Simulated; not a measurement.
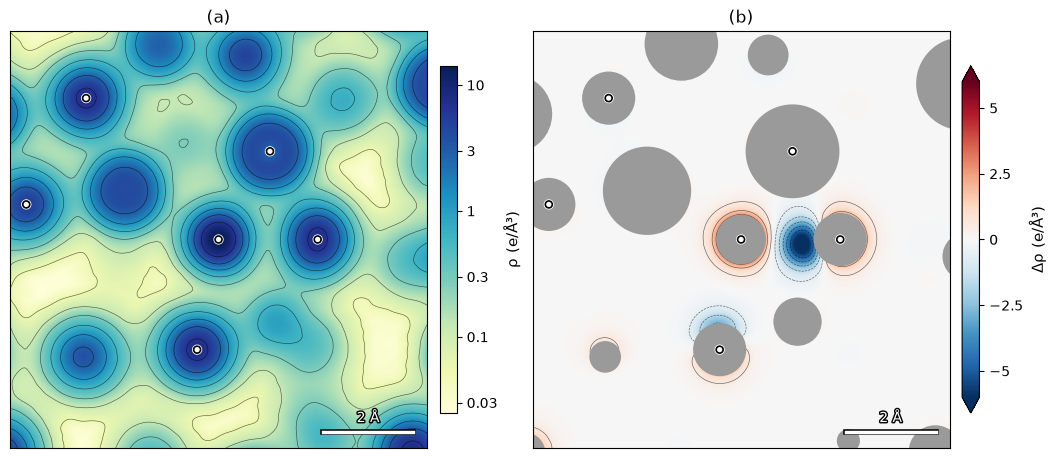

A point defect in ZrO2, in a 48-site supercell (relaxed): (a) valence pseudo-density and (b) its difference from the perfect crystal, on a plane through the defect site (centre) and two of its neighbours; periodic copies of the defect may show near the edges. Circles mark nuclei; grey discs cover the cores in (b).

Host space group P2_1/c; k mesh 2×2×2, Gaussian smearing of 0.05 eV; spin-polarised. Periodic copies of the defect are only 8.6 Å apart, so its states may overlap. The defect started at one place with small seeded moments; other sites and spin states weren't tried.

All numbers below come from an electronic-structure code, DFT PBE, scalar-relativistic, plane waves, PAW.

Q: Which defect is it: interstitial Li, interstitial F or a zirconium vacancy?

A: Interstitial F: the cell holds an extra atom off the host sites. Counted by group (filled d shells left out), the cell holds 7 valence electrons more than the perfect one, and a moment of 1.0 μB.

Cost: 3 timed runs behind this (inputs of 48 to 49 atoms) took 18 s to 14 min of wall time each, on 4 threads of Arm Neoverse V1. The machines were shared, so the times are rough. The program was a development build.
